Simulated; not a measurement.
LiHS

```
CELL_PARAMETERS angstrom
6.22953 0.00000 0.00000
0.00000 5.68385 0.00000
0.00000 0.00000 5.64404
ATOMIC_POSITIONS crystal
Li 0.50000 0.00000 0.49829
Li 0.50000 0.50000 0.99829
Li 0.00000 0.00000 0.49829
Li 0.00000 0.50000 0.99829
H 0.25000 0.07186 0.06456
H 0.25000 0.57186 0.56456
H 0.75000 0.92814 0.06456
H 0.75000 0.42814 0.56456
S 0.75000 0.76203 0.23416
S 0.75000 0.26203 0.73416
S 0.25000 0.23797 0.23416
S 0.25000 0.73797 0.73416
```

Space group Ama2; changed on purpose from its base cell (volume × 1.06, shape and atoms relaxed).

These are results of DFT r2SCAN, scalar-relativistic, plane waves, PAW, not measurements.

Core electrons are frozen (PAW), and the valence fields are smoothed inside the atomic spheres.

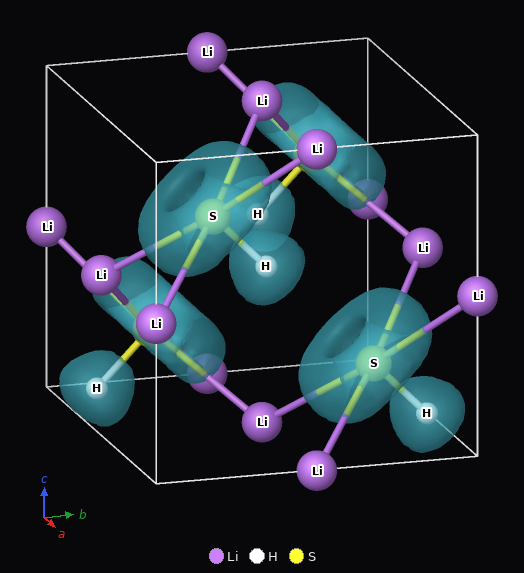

Figure 1. Isosurface of the electron localisation function at 0.85 (cyan), seen slightly off an axis. Core shells and regions of very low density are left out. Sticks mark near contacts.

Where are the electrons localised?

Answer. At this value the surface marks out four regions around hydrogen nuclei and four regions wrapped around S (the valence shell of each), counted in one cell of 12 atoms. Any copies at cell faces, edges or corners count once. Along the contacts the grid gives the following. S–H (1.34 Å): the ELF climbs to about 1 towards the hydrogen, as it does in any bond to H: a covalent bond by its length. Li–S (2.53 Å): the ELF peaks at about 0.90 in the valence shell of S, 0.9 Å from its nucleus, and falls to about 0 next to Li (a closed-shell, largely ionic contact).

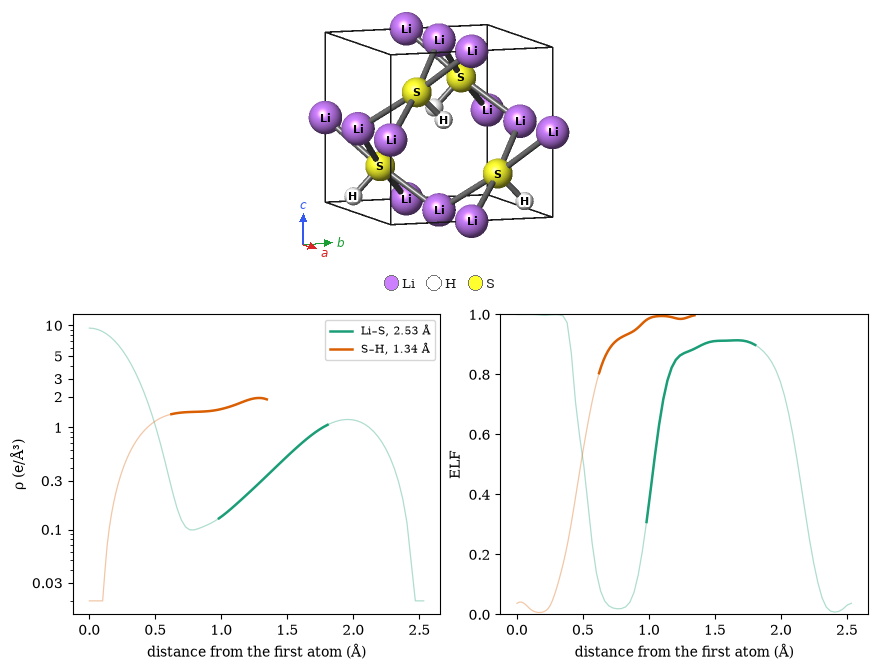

Figure 2. Valence charge density (pseudo) and ELF along straight lines between neighbouring atoms. Thin, pale parts lie inside the atomic spheres. The structure is drawn too.

What can be read from the curves?

Answer. Li–S (2.53 Å): ρ at the midpoint is about 0.27 e/Å³; the ELF peaks at about 0.90 in the valence shell of S, 0.9 Å from its nucleus, and falls to about 0 next to Li: a largely ionic contact.
S–H (1.34 Å): ρ at the midpoint is about 1.4 e/Å³; the ELF climbs to about 1 towards the hydrogen; a covalent bond by its length.

Does the calculation give a band gap?

Answer. It is gapped, with a Kohn–Sham gap of 4.0 eV at the computed k-points (the band edges may lie off the mesh, which would make the gap smaller).

Timing: the r2SCAN fixed-volume relaxation behind this (6 atoms in its input) took 83 s of wall time on one thread of Arm Neoverse V1, with a peak memory of 0.51 GiB. Command: `dft run input.yaml --threads 1 --pin off --max-ram 2560MiB --backend cpu --events-out ev --progress --plain --runs-dir out`. The host was shared, so the time is rough. The program was a development build.
